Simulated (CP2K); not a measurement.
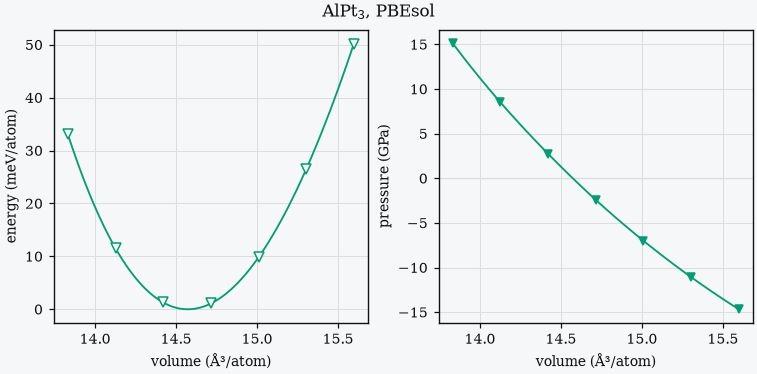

The figure shows the energy and pressure against volume for AlPt₃, space group Pm-3m (No. 221).

Structure:
```cif
data_structure
_symmetry_space_group_name_H-M 'P 1'
_symmetry_Int_Tables_number 1
_cell_length_a 3.8899
_cell_length_b 3.8899
_cell_length_c 3.8899
_cell_angle_alpha 90.000
_cell_angle_beta 90.000
_cell_angle_gamma 90.000
_cell_volume 58.86
loop_
_atom_site_label
_atom_site_type_symbol
_atom_site_fract_x
_atom_site_fract_y
_atom_site_fract_z
_atom_site_occupancy
Pt1 Pt 0.50000 0.00000 0.50000 1
Pt2 Pt 0.50000 0.50000 0.00000 1
Pt3 Pt 0.00000 0.50000 0.50000 1
Al1 Al 0.00000 0.00000 0.00000 1
```

Calculation (CP2K 2026.2): DFT in Gaussian orbitals with a plane-wave density, no spin polarisation; energies at scaled volumes of the given cell, shape and fractions fixed, counted from the fit's minimum, third-order Birch-Murnaghan fit. Level: PBEsol.

- k mesh: 7×7×7
- occupations: Fermi–Dirac
- smearing width: 0.01 eV
- potentials: GTH PBE with UZH TZVP basis
- density cutoff: 6123 eV
- program settings: ngrids 5, basis sets Pt TZVP-MOLOPT-PBE-GTH-q18, basis sets Al TZVP-MOLOPT-PBE-GTH-q3, cutoff ry 450 Ry, rel cutoff ry 60 Ry

### How stiff is the solid, and where is its volume at rest?

A third-order Birch–Murnaghan fit gives V0 = 14.57 Å³/atom, B0 = 254 GPa and B′ = 4.8.

### Read off the course of the pressure.

It falls from 15.11 GPa at volume 13.83 Å³/atom to −14.67 GPa at 15.60 Å³/atom, and changes sign near 14.58 Å³/atom.

Limits of the calculation: spin-orbit coupling left out, heavy elements.

The computed values:

| volume (Å³/atom) | energy (meV/atom) | pressure (GPa) |
| --- | --- | --- |
| 13.83 | 33.05 | 15.11 |
| 14.13 | 11.51 | 8.50 |
| 14.42 | 1.28 | 2.74 |
| 14.72 | 1.09 | −2.42 |
| 15.01 | 9.82 | −7.00 |
| 15.30 | 26.50 | −11.07 |
| 15.60 | 50.21 | −14.67 |

Timing: a run of the PBEsol equation of state behind this (4 atoms in its input) took 11 min of wall time on 2 threads of AMD EPYC 7571. The host was shared with other jobs, which can slow a run.
